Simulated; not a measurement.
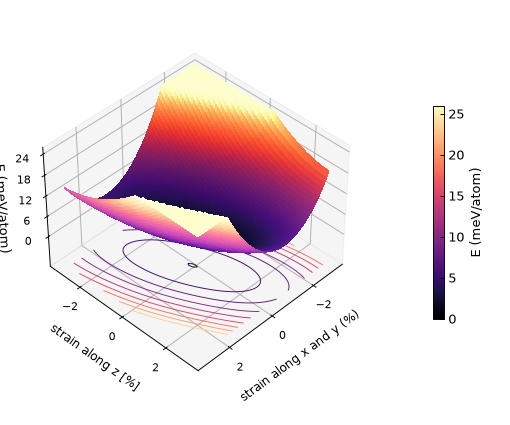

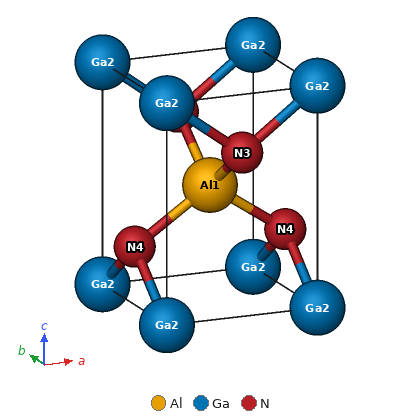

Energy landscape of AlGaN2 (P-4m2, No. 115; 4 atoms in the cell). The cell is strained homogeneously, by one strain along x and y and another along z, with fractional coordinates fixed (x along [1 0 0], z along [0 0 1] of the conventional cell). The first coordinate is: strain along x and y; the second: strain along z. The grid has 5 × 5 points. Points are written as (first, second). Energies: meV/atom, counted from the lowest grid point. The reference cell is the one listed in the database, not relaxed at this level. Computed with an electronic-structure code, DFT PBEsol, scalar-relativistic, plane waves, PAW. Settings: cutoff 420 eV, k-mesh 8×8×6 in the order of the run's cell vectors, gaussian smearing 0.05 eV, no spin polarisation.

Drawn: a relief with its contours projected below, the highest walls cut off. Between grid points the surface is interpolated. The second picture is the structure at the lowest point

> Summarise what can be read from the map.

The lowest grid point is at (0.0 %, 0.0 %). No other kind of well shows on this grid. The highest grid point, (−3.0 %, −3.0 %), lies 60.3 meV/atom above the lowest. Round the minimum the valley is strongly tilted: raising strain along x and y shifts the best value of strain along z downwards (coupling k₁₂/√(k₁₁k₂₂) about 0.6). The gap on the k-mesh is 2.8 eV at the lowest point and runs from 2.1 to 3.2 eV over the map.
